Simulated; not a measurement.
## InP: single-point calculation

The run: single-point calculation of InP (P6₃mc, 4 atoms in the cell). Method and program: DFT, r2SCAN, plane waves, PAW, no spin polarisation.

The structure derives from a Materials Project entry. Some settings of this run were made unusual or wrong on purpose. Figures and captions count atoms from 1; the log counts them from 0 in places.

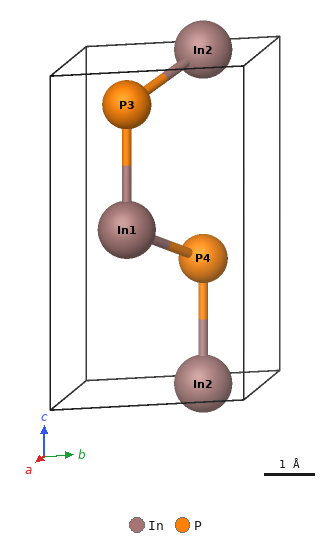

Figure 1. The structure (ball-and-stick view of the cell of the calculation, seen slightly off an axis; atoms are numbered from 1 in the order of the input). Near neighbours in the crystal (not all of them lie inside the picture): In has 4 P at 2.56 Å; P has 4 In at 2.56 Å.

Input
```yaml
crystal:
  lattice:
    - [4.1704092749, 0.0, 0.0]
    - [-2.0852046374, 3.6116803763, 0.0]
    - [0.0, 0.0, 6.844002481]
  atoms:
    - { symbol: In, position: [0.6666666667, 0.3333333333, 0.500229665] }
    - { symbol: In, position: [0.3333333333, 0.6666666667, 0.000229665] }
    - { symbol: P, position: [0.6666666667, 0.3333333333, 0.874771335] }
    - { symbol: P, position: [0.3333333333, 0.6666666667, 0.374771335] }
basis:
  ecutwfc: 500
kpoints:
  mp_grid: { grid: [6, 6, 4] }
hamiltonian:
  xc: r2scan
scf:
  occupations: { method: gaussian, width: 0.02 }
  convergence: { dr2_threshold: 1.0e-16 }
  max_iter: 50
output:
  forces: true
  eigenvalues: true
  stress: true
```

Machine: 1 thread of Intel Xeon (Granite Rapids), 32 GiB of memory available, shared host.

Run as:
```bash
dft run input.yaml --threads 1 --pin off --max-ram 3072MiB --backend cpu --events-out ev --progress --plain --runs-dir out
```

Log
```
Engine: dft, x86_64-unknown-linux-gnu
Pseudopotentials: kind: paw
Pseudopotential: In, paw, valence charge 13, recommended cutoff 500 eV (meta_gga), In.paw
Pseudopotential: P, paw, valence charge 5, recommended cutoff 500 eV (meta_gga), P.paw
Functional definition: r2SCAN
  parameter k0 = 0.174
  parameter k1 = 0.065
  parameter a1 = 4.9479
  exchange = r2scan_x(k0 = k0, k1 = k1, a1 = a1)
  correlation = r2scan_c
Crystal: 4 atoms, lattice volume = 103.086 Å³
Basis set: ecut = 500 eV, 2623 PW (Γ), exchange–correlation on 128×128×200 points (64 copies of the dense FFT grid, shifted against one another)
Bands: 22, of which v1, the nominal top of the filled ones, is band 18 counted from 1 (17 counted from 0)
Symmetry: 12 space group operations
Space group: P63mc (ITA 186), of the structure as read, at distance tolerance 4.7e-5 Å
k-points: 21 of 144 (time reversal used)
Non-local potential: In, projectors of the file, l = 0: 2, l = 1: 2, l = 2: 2, l = 3: 2
Non-local potential: P, projectors of the file, l = 0: 2, l = 1: 2, l = 2: 2
PAW form: soft (Blöchl's): semilocal exchange-correlation on the pseudo side does not see the compensation charge
PAW frozen core: In, regenerated for the run's functional (the file was generated under x = pbe(κ = 0.804, μ = 0.2195149727645171), c = pbe(β = 0.06672455060314922))
PAW frozen core: P, regenerated for the run's functional (the file was generated under x = pbe(κ = 0.804, μ = 0.2195149727645171), c = pbe(β = 0.06672455060314922))
PAW one-centre angular grid: In, 590 points (default); XC on 289 of its mesh's 2783 points in the sphere
PAW one-centre angular grid: P, 302 points (default); XC on 160 Gauss nodes
Initial density: superposition of atomic densities (neutral atoms: chi_scale 0, normalization atom), corrected by the library's trained network
Initial wavefunctions: pseudopotential atomic-orbital guess
Functional: x = r2scan, c = r2scan; τ floored in thin density (d = 2e-4 eV/Å³)
SCF iter   1: F=—  HF=-12743.435523 eV  |F-HF|=—  |Δ(HF+E_count)|=         —  Δρ=6.78e-3  dr2=3.50e-2  dr2_τ=2.08e-2  ethr=1.77e-3  ⟨swp⟩=7.3  Hψ=2603  notcnv=0
preconditioner: auto → Resta (q_TF=auto, 2.290 Å⁻¹)  ε∞=3.5  [insulator: Δε(μ)=1.038 eV  Ē_g=13.985 eV  σ=0.020 eV  W_gap=1.00  n_scr=22 (ndim 8)  ℏωp=21.9 eV  f_vac=0.035  D(μ)=0.00/eV (n_scr^D=0)  ε∞_Penn≈3.5]
SCF iter   2: F=—  HF=-12743.448540 eV  |F-HF|=—  |Δ(HF+E_count)|=   1.30e-2  Δρ=2.51e-3  dr2=3.94e-3  dr2_τ=2.01e-4  ethr=9.72e-5  ⟨swp⟩=3.1  Hψ=1175  notcnv=0
SCF iter   3: F=—  HF=-12743.448839 eV  |F-HF|=—  |Δ(HF+E_count)|=   2.99e-4  Δρ=9.01e-4  dr2=6.36e-4  dr2_τ=1.42e-5  ethr=1.09e-5  ⟨swp⟩=2.6  Hψ=811  notcnv=0
SCF iter   4: F=—  HF=-12743.448993 eV  |F-HF|=—  |Δ(HF+E_count)|=   1.54e-4  Δρ=1.10e-4  dr2=1.80e-5  dr2_τ=5.03e-7  ethr=1.77e-6  ⟨swp⟩=2.4  Hψ=740  notcnv=0
SCF iter   5: F=—  HF=-12743.448999 eV  |F-HF|=—  |Δ(HF+E_count)|=   5.48e-6  Δρ=2.63e-5  dr2=6.11e-7  dr2_τ=1.72e-8  ethr=5.00e-8  ⟨swp⟩=2.0  Hψ=839  notcnv=0
SCF iter   6: F=—  HF=-12743.448995 eV  |F-HF|=—  |Δ(HF+E_count)|=   3.76e-6  Δρ=4.86e-6  dr2=3.60e-8  dr2_τ=2.40e-9  ethr=1.70e-9  ⟨swp⟩=2.0  Hψ=840  notcnv=0
SCF iter   7: F=—  HF=-12743.448995 eV  |F-HF|=—  |Δ(HF+E_count)|=   1.05e-8  Δρ=9.58e-7  dr2=1.27e-9  dr2_τ=5.20e-11  ethr=1.00e-10  ⟨swp⟩=2.7  Hψ=826  notcnv=0
SCF iter   8: F=—  HF=-12743.448995 eV  |F-HF|=—  |Δ(HF+E_count)|=  9.19e-10  Δρ=2.51e-7  dr2=5.66e-11  dr2_τ=1.37e-11  ethr=3.52e-12  ⟨swp⟩=2.7  Hψ=855  notcnv=0
SCF iter   9: F=—  HF=-12743.448995 eV  |F-HF|=—  |Δ(HF+E_count)|=  1.09e-11  Δρ=6.44e-8  dr2=4.24e-12  dr2_τ=5.18e-13  ethr=1.57e-13 (applied; sched 1.00e-12)  ⟨swp⟩=2.0  Hψ=848  notcnv=0
SCF iter  10: F=—  HF=-12743.448995 eV  |F-HF|=—  |Δ(HF+E_count)|=  1.09e-11  Δρ=1.24e-8  dr2=1.65e-13  dr2_τ=6.54e-15  ethr=1.18e-14 (applied; sched 1.00e-12)  ⟨swp⟩=2.0  Hψ=883  notcnv=0
SCF iter  11: F=—  HF=-12743.448995 eV  |F-HF|=—  |Δ(HF+E_count)|=  1.09e-11  Δρ=2.61e-9  dr2=8.19e-15  dr2_τ=7.82e-16  ethr=4.59e-16 (applied; sched 1.00e-12)  ⟨swp⟩=3.0  Hψ=1072  notcnv=0
SCF iter  12: F=—  HF=-12743.448995 eV  |F-HF|=—  |Δ(HF+E_count)|=  7.28e-12  Δρ=7.34e-10  dr2=4.36e-16  dr2_τ=9.03e-18  ethr=2.28e-17 (applied; sched 1.00e-12)  ⟨swp⟩=2.0  Hψ=856  notcnv=0
SCF iter  13: F=-12743.448995 eV  HF=-12743.448995 eV  |F-HF|=1.64e-11  |Δ(HF+E_count)|=  9.09e-12  Δρ=1.44e-10  dr2=2.25e-17  dr2_τ=7.41e-19  ethr=1.00e-12  ⟨swp⟩=3.0  Hψ=973  notcnv=0
SCF 1 converged in 13 iterations: F = -12743.448995 eV  dr2 = 2.25e-17
  greatest PAW one-centre occupation: 0.981 electrons in one spin orbital (limit 2), on the In atom at site 1 (counted from 0), in its partial waves of l = 2
```

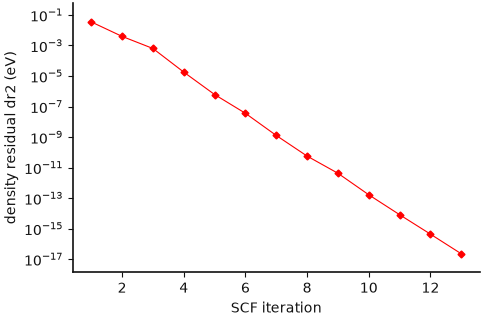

Figure 2. Convergence of the self-consistent field: density residual dr2 against the SCF iteration. The residual falls at every step.

```
SCF converged after 13 iterations
Free energy (F): -12743.448995 eV
Harris-Foulkes:  -12743.448995 eV  (|F-HF|=1.64e-11)
Internal energy: -12743.448995 eV  (E = F + TS)
E sigma→0 (E₀):  -12743.448995 eV
Fermi energy:    7.115181 eV
--- Per-component energies (eV) ---
  E_band       = -132.090499
  E_kinetic    = 625.435459
  E_local      = -2832.957533  (includes V_loc(G=0)·N_el)
  E_nonlocal   = 803.076507
  E_hartree    = 1119.364277
  E_xc         = -517.497347
  E_vxc        = -341.753206  (∫ρ·V_xc dr)
  E_paw        = -9522.888013  (= ΣΔE_a)
  E_vpaw       = -645.022692  (= ΣTr[D̂ρ^β])
  E_aug_tail   = 0.000017  (compensation charges beyond the density's cutoff)
  E_vtau       = 20.402397  (kinetic-family band-sum trace: ∫τ·v_τ [+ j·A + Jᵃ·Aᵃ] dr)
  E_ewald      = -2419.731769
  E_core_change = 1.749407  (= ΣΔE_core)
  E_smearing   = -0.000000  (= −TS)
  E_closure    = -0.000000  (closes the sum)
  Σ components = -12743.448995   (vs F -12743.448995, Δ=0.00e0)
--- Forces (eV/Å), atoms counted from 1 ---
  atom   1  In     0.00000000     0.00000000    -0.00042137
  atom   2  In     0.00000000     0.00000000    -0.00042137
  atom   3  P      0.00000000    -0.00000000     0.00042279
  atom   4  P     -0.00000000     0.00000000     0.00042279
  max |Σ_I F_I| component: 2.83e-6 eV/Å
--- Stress (GPa, compression-positive) ---
       -0.025936      -0.000000       0.000000
       -0.000000      -0.025936       0.000000
        0.000000       0.000000      -0.029773
  P = ⅓ Tr σ = -0.0272 GPa (-0.272 kbar)
--- Band table (eV; the first three rows and the last of 21) ---
  k-point 0: bands = ["-8.2649", "-8.1433", "-8.1360", "-8.1360", "-8.1127", "-8.1127", "-8.0031", "-8.0031", "-7.9707", "-7.9707", "-5.3194", "-3.5899", "0.7612", "5.5288", "5.5288", "6.4602", "6.5671", "6.5671", "7.6630", "8.1126", "10.8452", "10.8452"]
  k-point 1: bands = ["-8.2477", "-8.1618", "-8.1333", "-8.1333", "-8.1168", "-8.1168", "-7.9977", "-7.9977", "-7.9748", "-7.9748", "-5.1397", "-3.9670", "1.4612", "4.9802", "5.6583", "5.6583", "6.3864", "6.3864", "8.2781", "8.6969", "11.0038", "11.0038"]
  k-point 2: bands = ["-8.2055", "-8.2055", "-8.1257", "-8.1257", "-8.1257", "-8.1257", "-7.9856", "-7.9856", "-7.9856", "-7.9856", "-4.6369", "-4.6369", "3.0624", "3.0624", "5.9976", "5.9976", "5.9976", "5.9976", "8.7040", "8.7040", "11.4522", "11.4522"]
  k-point 20: bands = ["-8.2887", "-8.2887", "-8.0798", "-8.0798", "-8.0748", "-8.0748", "-7.9914", "-7.9914", "-7.9885", "-7.9885", "-3.0664", "-3.0664", "0.8479", "0.8479", "3.2988", "3.2988", "5.0899", "5.0899", "9.4281", "9.4281", "11.5162", "11.5162"]
```

What the run reported

- outcome: converged
- space group (tolerance 0.01 Å): P6₃mc (186)
- electrons treated: 36
- free energy: −12743.4490 eV
- Fermi energy: 7.115 eV
- gap on the k-point mesh: 1.10 eV
- pressure: −0.03 GPa
- largest force (length of the vector): under 0.001 eV/Å
- wall time: 7.7 s
- peak memory: 0.58 GiB

The input was spoiled on purpose: an extremely tight threshold (`scf.convergence.dr2_threshold`). The threshold was met all the same, at the cost of more iterations.
